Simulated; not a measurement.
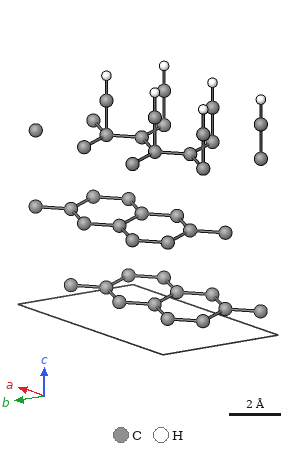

A slab of composition HC₇ (cut from the C2/m phase), before the constrained relaxation. Style: ball-and-stick. Shown: the 3 × 2 repeat of the cell, outlined in the plane, without the vacuum, from a free direction.

Case: CH put at a top C site. The slab is the (0 0 1) face of C with CH on it. 2 atoms are held fixed.

Method: DFT PBE+D3(BJ), scalar-relativistic, plane waves, PAW.

Input file:
```yaml
crystal:
  lattice:
    - [2.4649373942, 0.0, 0.0]
    - [1.2324826688, 2.1346903355, 0.0]
    - [0.0, 0.0, 26.848660793]
  atoms:
    - { symbol: C, position: [0.1656238015, 0.1656238015, 0.3165893474] }
    - { symbol: C, position: [0.4989565371, 0.4989565371, 0.3166180141] }
    - { symbol: C, position: [0.4979139708, 0.4979139708, 0.442254668] }
    - { symbol: C, position: [0.8312467065, 0.8312467065, 0.4422833347] }
    - { symbol: C, position: [0.8302041402, 0.8302041402, 0.5679199886] }
    - { symbol: C, position: [0.1635368758, 0.1635368758, 0.5679486553] }
    - { symbol: C, position: [0.1635368758, 0.1635368758, 0.6245622798], spin: 1.0 }
    - { symbol: H, position: [0.1635368758, 0.1635368758, 0.6655326659] }
basis:
  ecutwfc: 420
kpoints:
  mp_grid: { grid: [12, 12, 1] }
hamiltonian:
  xc: pbe
  dispersion: d3bj
scf:
  occupations: { method: gaussian, width: 0.05 }
output:
  forces: true
  eigenvalues: true
  populations: true
  write_density: true
  write_potential: true
  elf: true
  volumetric_format: npy
magnetization:
  spin_polarized: true
relax:
  adjacent_minimum: "off"
  f_tol: 0.03
  max_steps: 70
  constraints: [{ sites: [0, 1] }]
efield:
  axis: 3
  dipole_correction: true
  ramp_width: 0.04
```

Command:
```bash
dft run input.yaml --threads 1 --pin off --max-ram 2560MiB --backend cpu --events-out ev --progress --plain --runs-dir out
```

Q: Predict the outcome.

A: The atom that moves furthest is H8 (1.72 Å along the normal (+c)). By element the largest moves are H 1.72 Å, C 1.70 Å. The cell doesn't change. Near-neighbour distances that change, for instance: C6–C7 1.520 → 3.209 Å, C5–C7 2.083 → 3.508 Å, C7–H8 1.100 → 1.122 Å. Near contacts open: C6–C7 (1.52 → 3.21 Å). Over 13 accepted moves (14 points after the start) the energy falls by 1.974 eV per cell of the calculation. The largest force component goes from 4.1 to 0.013 eV/Å. The line search rejected the trial step at point 12 of the run, counted from 0. The forces were under the threshold at step 10 (counted from 0), but the run went on from there. The program noted that the starting moments weren't kept.

After the run, drawn alike:

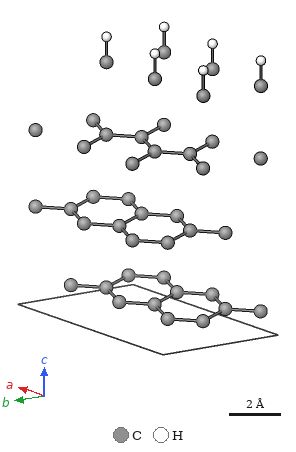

Limits of the set-up: the periodic images lie only 2.5 Å apart, so the values are limited by the cell's size.

Cost: the PBE+D3(BJ) relaxation behind this (8 atoms in its input) needed 13 min (wall time) on one thread of Intel Xeon Platinum 8259CL (Skylake/Cascade Lake), with a peak memory of 0.62 GiB. The host was shared, so the time is rough. The program was a development build.
